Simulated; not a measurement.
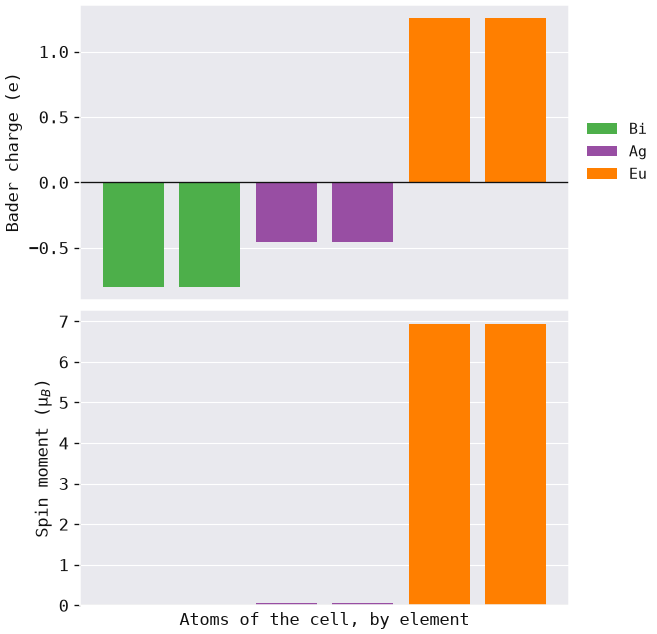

Bader charges of the atoms (positive: electrons lost), with their spin moments below.

Structure: EuAgBi, space group P6_3/mmc (No. 194), 6 atoms in the cell, a database entry, rescaled.

DFT with PBE, PAW plane waves, spin-polarised, 6×6×3 k mesh, 420 eV cutoff, Fermi-Dirac smearing of 0.034 eV.

Which way does charge flow, and how much?

Answer. The Bader charges are Eu +1.26 e, Ag −0.46 e and Bi −0.80 e. Summed over the cell, Eu gives up most (2.5 e) and Bi takes most (1.6 e).

Which atoms carry the moments, and how are they ordered?

Answer. The largest moments sit on Eu, up to 6.9 μB, all parallel; the cell's net moment is 14.0 μB.

Spin-orbit coupling is left out, which matters for Bi and Eu.

The run behind this (6 atoms in its input) took 3.2 min of wall time on one thread (processor not recorded). The program was a development build.
